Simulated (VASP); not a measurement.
# Electronic-structure run of ZnSe (part 1 of 2)

ZnSe (F-43m, 2 atoms in the cell), computed with Kohn-Sham DFT of a periodic cell, PBE, VASP PAW PBE potentials, recommended, no spin polarisation (VASP 6.6.1).

The structure derives from an entry of the Crystallography Open Database.

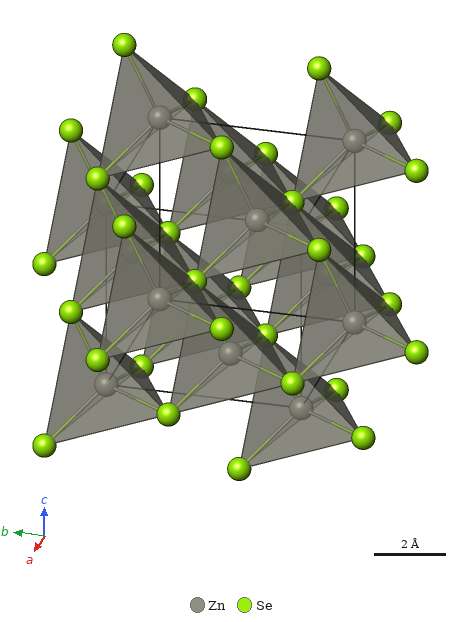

The structure as given in the input (polyhedral view of the cell 4 times as large as that of the calculation, set on its symmetry axes, seen at an oblique angle; polyhedra are completed across the faces of the cell). An atom can appear more than once, as a periodic image.

INCAR
```
SYSTEM = ZnSe
PREC = Accurate
ENCUT = 520
EDIFF = 1E-7
ISMEAR = 0
SIGMA = 0.02
LREAL = .FALSE.
LASPH = .TRUE.
NELM = 80
ALGO = Fast
ISIF = 2
LWAVE = .FALSE.
LCHARG = .FALSE.
GGA = PE
NBANDS = 16
AMIX = 0.2
```

KPOINTS
```
Automatic mesh
0
G
  10 10 10
  0 0 0
```

KPOINTS_OPT
```
path GXWKGLUWLK,UX
20
line-mode
reciprocal
 0.0000000000  0.0000000000  0.0000000000  G
 0.5000000000  0.0000000000  0.5000000000  X

 0.5000000000  0.0000000000  0.5000000000  X
 0.5000000000  0.2500000000  0.7500000000  W

 0.5000000000  0.2500000000  0.7500000000  W
 0.3750000000  0.3750000000  0.7500000000  K

 0.3750000000  0.3750000000  0.7500000000  K
 0.0000000000  0.0000000000  0.0000000000  G

 0.0000000000  0.0000000000  0.0000000000  G
 0.5000000000  0.5000000000  0.5000000000  L

 0.5000000000  0.5000000000  0.5000000000  L
 0.6250000000  0.2500000000  0.6250000000  U

 0.6250000000  0.2500000000  0.6250000000  U
 0.5000000000  0.2500000000  0.7500000000  W

 0.5000000000  0.2500000000  0.7500000000  W
 0.5000000000  0.5000000000  0.5000000000  L

 0.5000000000  0.5000000000  0.5000000000  L
 0.3750000000  0.3750000000  0.7500000000  K

 0.6250000000  0.2500000000  0.6250000000  U
 0.5000000000  0.0000000000  0.5000000000  X
```

POSCAR
```
ZnSe                                    
1.0
    0.0000000000      2.8699490005      2.8699490005
    2.8699490005      0.0000000000      2.8699490005
    2.8699490005      2.8699490005      0.0000000000
  Zn              Se            
     1     1
Direct
     0.0000000000000000    0.0000000000000000    0.0000000000000000
     0.2500000000000000    0.2500000000000000    0.2500000000000000
```

Run on 1 thread of Intel Xeon (Sapphire Rapids), 176 GiB of memory available, shared host.

Run as:
```bash
cat potpaw_PBE.64/Zn/POTCAR potpaw_PBE.64/Se/POTCAR > POTCAR
mpirun -np 1 vasp_std > vasp.out
```

OSZICAR
```
N       E                     dE             d eps       ncg     rms          rms(c)
DAV:   1     0.864539250018E+02    0.86454E+02   -0.88520E+03  1504   0.127E+03
DAV:   2    -0.876963059136E+00   -0.87331E+02   -0.81965E+02  1704   0.251E+02
DAV:   3    -0.627887054774E+01   -0.54019E+01   -0.53822E+01  1832   0.610E+01
DAV:   4    -0.632271425400E+01   -0.43844E-01   -0.43839E-01  1920   0.584E+00
DAV:   5    -0.632292445810E+01   -0.21020E-03   -0.21020E-03  1808   0.362E-01    0.444E+00
RMM:   6    -0.613811474212E+01    0.18481E+00   -0.12841E-01  1719   0.337E+00    0.387E+00
RMM:   7    -0.603703557681E+01    0.10108E+00   -0.25427E-01  1942   0.349E+00    0.238E+00
RMM:   8    -0.603387841067E+01    0.31572E-02   -0.48889E-02  1843   0.246E+00    0.733E-01
RMM:   9    -0.603310304348E+01    0.77537E-03   -0.28582E-03  1723   0.528E-01    0.204E-01
RMM:  10    -0.603311288615E+01   -0.98427E-05   -0.10187E-03  1691   0.286E-01    0.992E-02
RMM:  11    -0.603316444589E+01   -0.51560E-04   -0.23331E-04  1885   0.165E-01    0.676E-02
RMM:  12    -0.603320108757E+01   -0.36642E-04   -0.13157E-04  1746   0.121E-01    0.145E-02
RMM:  13    -0.603320251576E+01   -0.14282E-05   -0.94910E-06  1810   0.284E-02    0.102E-02
RMM:  14    -0.603320277369E+01   -0.25793E-06   -0.98807E-07  1856   0.948E-03    0.736E-03
RMM:  15    -0.603320373940E+01   -0.96572E-06   -0.18721E-06  1843   0.871E-03    0.367E-03
RMM:  16    -0.603320382077E+01   -0.81368E-07   -0.91235E-08  1362   0.313E-03
   1 F= -.60332038E+01 E0= -.60332038E+01  d E =-.182940E-24
       N       E                     dE             ncg
DAV:   1     0.685529458495E+03   -0.23630E+05     1504
DAV:   2    -0.339778001274E+04   -0.40833E+04     1696
DAV:   3    -0.364539065068E+04   -0.24761E+03     1856
DAV:   4    -0.364721465809E+04   -0.18240E+01     1936
DAV:   5    -0.364722287650E+04   -0.82184E-02     1960
DAV:   6    -0.364722294884E+04   -0.72337E-04     1888
DAV:   7    -0.364722294966E+04   -0.82565E-06     1920
DAV:   8    -0.364722294967E+04   -0.10409E-07     1528
       N       E                     dE             ncg
DAV:   1     0.926453521069E+03   -0.17078E+05     1504
DAV:   2    -0.324117909666E+04   -0.41676E+04     1736
DAV:   3    -0.350165269955E+04   -0.26047E+03     1736
DAV:   4    -0.350368482403E+04   -0.20321E+01     1912
DAV:   5    -0.350369359825E+04   -0.87742E-02     1784
DAV:   6    -0.350369367213E+04   -0.73886E-04     1928
DAV:   7    -0.350369367296E+04   -0.82618E-06     1696
DAV:   8    -0.350369367298E+04   -0.16579E-07     1424
       N       E                     dE             ncg
DAV:   1     0.628745997686E+03   -0.28277E+05     1504
DAV:   2    -0.345834315981E+04   -0.40871E+04     1776
DAV:   3    -0.371246754575E+04   -0.25412E+03     1864
DAV:   4    -0.371445483151E+04   -0.19873E+01     1928
DAV:   5    -0.371446350370E+04   -0.86722E-02     1888
DAV:   6    -0.371446357557E+04   -0.71876E-04     1920
DAV:   7    -0.371446357633E+04   -0.75483E-06     1880
DAV:   8    -0.371446357634E+04   -0.97107E-08     1472
       N       E                     dE             ncg
DAV:   1     0.662412254123E+03   -0.27572E+05     1504
DAV:   2    -0.345464234599E+04   -0.41171E+04     1792
DAV:   3    -0.370091499050E+04   -0.24627E+03     1776
DAV:   4    -0.370279089070E+04   -0.18759E+01     2024
DAV:   5    -0.370279932714E+04   -0.84364E-02     1800
DAV:   6    -0.370279939789E+04   -0.70753E-04     2000
DAV:   7    -0.370279939863E+04   -0.73607E-06     1792
DAV:   8    -0.370279939864E+04   -0.91331E-08     1616
       N       E                     dE             ncg
DAV:   1     0.215170774724E+05   -0.78601E+04      384
DAV:   2     0.204800005596E+05   -0.10371E+04      448
DAV:   3     0.204190225921E+05   -0.60978E+02      456
DAV:   4     0.204185647073E+05   -0.45788E+00      536
DAV:   5     0.204185625391E+05   -0.21682E-02      472
DAV:   6     0.204185625196E+05   -0.19514E-04      504
DAV:   7     0.204185625194E+05   -0.21503E-06      496
DAV:   8     0.204185625194E+05   -0.20736E-08      408
```

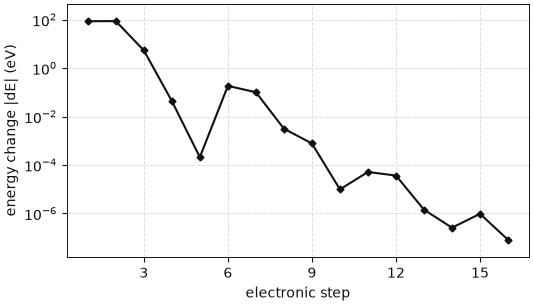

Convergence of the self-consistent field: energy change |dE| against the electronic step. It takes 16 electronic steps. The density is held fixed in the first few steps, and dE rises again when its update begins.

Parts of OUTCAR
```
SYSTEM = ZnSe
   PREC = Accurate
   ENCUT = 520
   EDIFF = 1E-7
   ISMEAR = 0
   LREAL = .FALSE.
   LASPH = .TRUE.
   NELM = 80
   ISIF = 2
   GGA = PE
   AMIX = 0.2

 ion  position               nearest neighbor table
   1  0.000  0.000  0.000-   2 2.49   2 2.49   2 2.49   2 2.49
   2  0.250  0.250  0.250-   1 2.49   1 2.49   1 2.49   1 2.49

  LATTYP: Found a face centered cubic cell.
 ALAT       =     5.7398980010

  Lattice vectors:

 A1 = (   0.0000000000,   2.8699490005,   2.8699490005)
 A2 = (   2.8699490005,   0.0000000000,   2.8699490005)
 A3 = (   2.8699490005,   2.8699490005,   0.0000000000)

Analysis of symmetry for initial positions (statically):
=====================================================================
 Subroutine PRICEL returns:
 Original cell was already a primitive cell.

 Routine SETGRP: Setting up the symmetry group for a
 face centered cubic supercell.

 Subroutine GETGRP returns: Found 24 space group operations
 (whereof 24 operations were pure point group operations)
 out of a pool of 48 trial point group operations.

The static configuration has the point symmetry T_d .

Analysis of symmetry for dynamics (positions and initial velocities):
=====================================================================
 Subroutine PRICEL returns:
 Original cell was already a primitive cell.

 Routine SETGRP: Setting up the symmetry group for a
 face centered cubic supercell.

 Subroutine GETGRP returns: Found 24 space group operations
 (whereof 24 operations were pure point group operations)
 out of a pool of 48 trial point group operations.

The dynamic configuration has the point symmetry T_d .

 Subroutine INISYM returns: Found 24 space group operations
 (whereof 24 operations are pure point group operations),
 and found     1 'primitive' translations

----------------------------------------------------------------------------------------

                                     Primitive cell

  volume of cell :      47.2773

  direct lattice vectors                    reciprocal lattice vectors
     0.000000000  2.869949001  2.869949001    -0.174219124  0.174219124  0.174219124
     2.869949001  0.000000000  2.869949001     0.174219124 -0.174219124  0.174219124
     2.869949001  2.869949001  0.000000000     0.174219124  0.174219124 -0.174219124

  length of vectors
     4.058720800  4.058720800  4.058720800     0.301756374  0.301756374  0.301756374

  position of ions in fractional coordinates (direct lattice)
     0.000000000  0.000000000  0.000000000
     0.250000000  0.250000000  0.250000000

  ion indices of the primitive-cell ions
   primitive index   ion index
                 1           1
                 2           2

----------------------------------------------------------------------------------------

 KPOINTS: Automatic mesh

Automatic generation of k-mesh.
 Grid dimensions read from file:
 generate k-points for:   10   10   10

 Generating k-lattice:

  Cartesian coordinates                     Fractional coordinates (reciprocal lattice)
    -0.017421912  0.017421912  0.017421912     0.100000000  0.000000000  0.000000000
     0.017421912 -0.017421912  0.017421912     0.000000000  0.100000000  0.000000000
     0.017421912  0.017421912 -0.017421912     0.000000000  0.000000000  0.100000000

  Length of vectors
     0.030175637  0.030175637  0.030175637

  Shift w.r.t. Gamma in fractional coordinates (k-lattice)
     0.000000000  0.000000000  0.000000000

 Subroutine IBZKPT returns following result:
 ===========================================

 Found     47 irreducible k-points:

 Following reciprocal coordinates:
            Coordinates               Weight
  0.000000  0.000000  0.000000      1.000000
  0.100000  0.000000  0.000000      8.000000
  0.200000  0.000000  0.000000      8.000000
  0.300000  0.000000  0.000000      8.000000
  0.400000  0.000000  0.000000      8.000000
  0.500000  0.000000  0.000000      4.000000
  0.100000  0.100000  0.000000      6.000000
  0.200000  0.100000  0.000000     24.000000
  0.300000  0.100000  0.000000     24.000000
  0.400000  0.100000  0.000000     24.000000
  0.500000  0.100000  0.000000     24.000000
 -0.400000  0.100000  0.000000     24.000000
 -0.300000  0.100000  0.000000     24.000000
 -0.200000  0.100000  0.000000     24.000000
 -0.100000  0.100000  0.000000     12.000000
  0.200000  0.200000  0.000000      6.000000
  0.300000  0.200000  0.000000     24.000000
  0.400000  0.200000  0.000000     24.000000
  0.500000  0.200000  0.000000     24.000000
 -0.400000  0.200000  0.000000     24.000000
 -0.300000  0.200000  0.000000     24.000000
 -0.200000  0.200000  0.000000     12.000000
  0.300000  0.300000  0.000000      6.000000
  0.400000  0.300000  0.000000     24.000000
 [... further k-points ...]
```

Timing: the PBE band structure behind this (2 atoms in its input) took 98 s (wall time) on one MPI rank of Intel Xeon Platinum 8488C (Sapphire Rapids). The machine was shared, so the time is rough.
